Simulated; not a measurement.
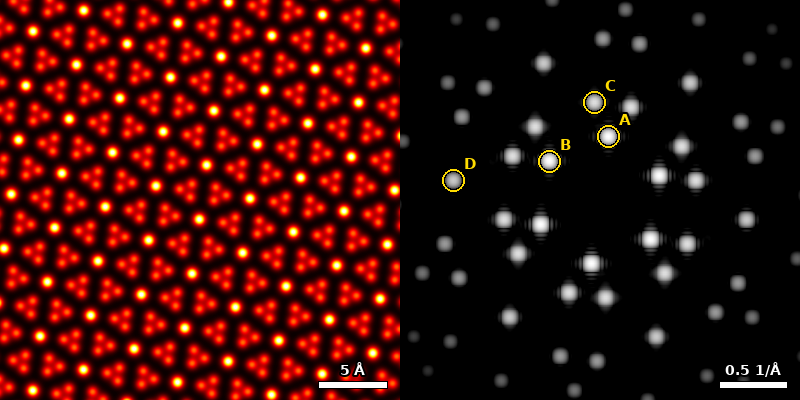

iDPC-like image of W (Pm-3n, No. 223) along [111]. Simulated as the projected potential of neutral atoms (B = 0.3 Å²) blurred by a 0.50 Å probe, the thin-sample limit of integrated differential phase contrast. Atomic positions: the geometry relaxed with DFT, PBEsol, plane waves (420 eV) with PAW, scalar-relativistic.

The right panel is the modulus of the image's Fourier transform on a logarithmic scale.

a = 5.032 Å, b = 5.032 Å, c = 5.032 Å, α = 90.00°, β = 90.00°, γ = 90.00°

### Index the marked spots and give their plane spacings (the zone axis points at the viewer; indices equivalent by symmetry, or all signs reversed, are as good).

A: (-2 1 1), d = 2.05 Å; B: (-1 -1 2), d = 2.05 Å; C: (-3 1 2), d = 1.34 Å; D: (0 -4 4), d = 0.89 Å. A and B enclose 60°, and every spot obeys the zone law hu + kv + lw = 0 for [111].

Cost: the PBEsol relaxation behind this (8 atoms in its input) took 8 s (wall time) on 4 threads of Intel Xeon Platinum 8259CL (Skylake/Cascade Lake), with a peak memory of 0.59 GiB. The host was shared, and the program was a development build.
